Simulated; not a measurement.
SbTe$_{16}$Mo$_{7}$ (cell with a defect)

```cif
data_structure
_symmetry_space_group_name_H-M 'P 1'
_symmetry_Int_Tables_number 1
_cell_length_a 7.1133
_cell_length_b 7.1133
_cell_length_c 15.3316
_cell_angle_alpha 90.000
_cell_angle_beta 90.000
_cell_angle_gamma 120.000
_cell_volume 671.84
loop_
_atom_site_label
_atom_site_type_symbol
_atom_site_fract_x
_atom_site_fract_y
_atom_site_fract_z
_atom_site_occupancy
Te1 Te 0.16460 0.83246 0.63244 1
Te2 Te 0.16490 0.33260 0.63185 1
Te3 Te 0.66460 0.83302 0.63241 1
Te4 Te 0.66459 0.33191 0.63240 1
Te5 Te 0.36047 0.18695 0.12965 1
Te6 Te 0.36034 0.67387 0.12973 1
Te7 Te 0.83777 0.16896 0.14268 1
Te8 Te 0.79125 0.64575 0.09928 1
Te9 Te 0.36057 0.18696 0.37072 1
Te10 Te 0.36037 0.67374 0.37070 1
Te11 Te 0.83779 0.16899 0.35771 1
Te12 Te 0.79134 0.64581 0.40108 1
Te13 Te 0.16459 0.83246 0.86794 1
Te14 Te 0.16490 0.33261 0.86854 1
Te15 Te 0.66460 0.83302 0.86797 1
Te16 Te 0.66459 0.33191 0.86798 1
Sb1 Sb 0.08430 0.79252 0.25023 1
Mo1 Mo 0.19754 0.34884 0.25019 1
Mo2 Mo 0.68646 0.80132 0.25019 1
Mo3 Mo 0.68655 0.38543 0.25019 1
Mo4 Mo 0.33098 0.16619 0.75019 1
Mo5 Mo 0.33098 0.66511 0.75019 1
Mo6 Mo 0.83240 0.16638 0.75019 1
Mo7 Mo 0.83081 0.66556 0.75019 1
```

The SCF solution may not be the lowest one; the program warned that a starting moment wasn't kept; spin-polarised, but the moments vanished.

All numbers below come from DFT PBE, scalar-relativistic, plane waves, PAW.

### What can the converged valence pseudo-density and electron localisation function tell about the bonding?

Te–Mo (2.74 Å): ρ at the midpoint is about 0.43 e/Å³; the ELF is about 0.55 at the midpoint.
Te–Mo (2.82 Å): the density is about 0.38 e/Å³ at the midpoint; the ELF peaks at about 0.60 in the valence shell of Te, 1.2 Å from its nucleus, and is about 0.50 at the midpoint.
Sb–Te (3.10 Å): ρ is about 0.24 e/Å³ halfway; the ELF peaks at about 0.55 in the valence shell of Te, 1.2 Å from its nucleus, and is about 0.40 at the midpoint.

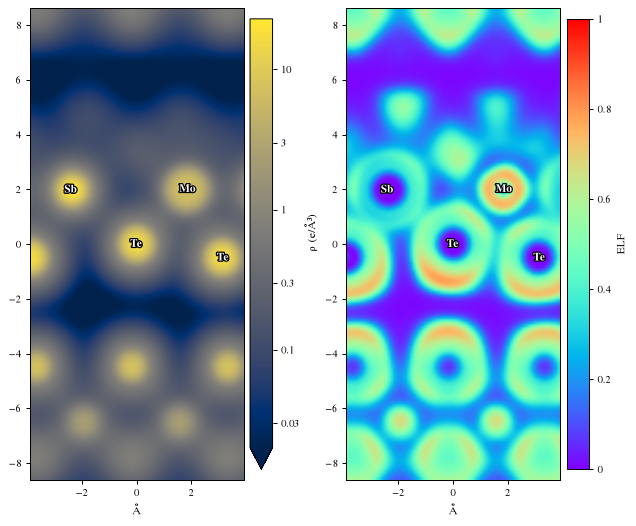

Computed valence pseudo-density and electron localisation function on the (011) plane of the calculation cell, in this order. Atoms just off the plane (Te, 0.5 Å away and Mo, 0.7 Å away) can leave unmarked features too.

The density is the valence pseudo-density of a PAW calculation; it isn't the true density close to the nuclei.

Run time: the PBE relaxation behind this (24 atoms in its input) took 30 min of wall time on 4 threads of Arm Neoverse V2, with a peak memory of 3.8 GiB. Launch command: `dft run input.yaml --threads 4 --pin off --max-ram 10240MiB --backend cpu --events-out ev --progress --plain --runs-dir out`. The host was shared, and the program was a development build.
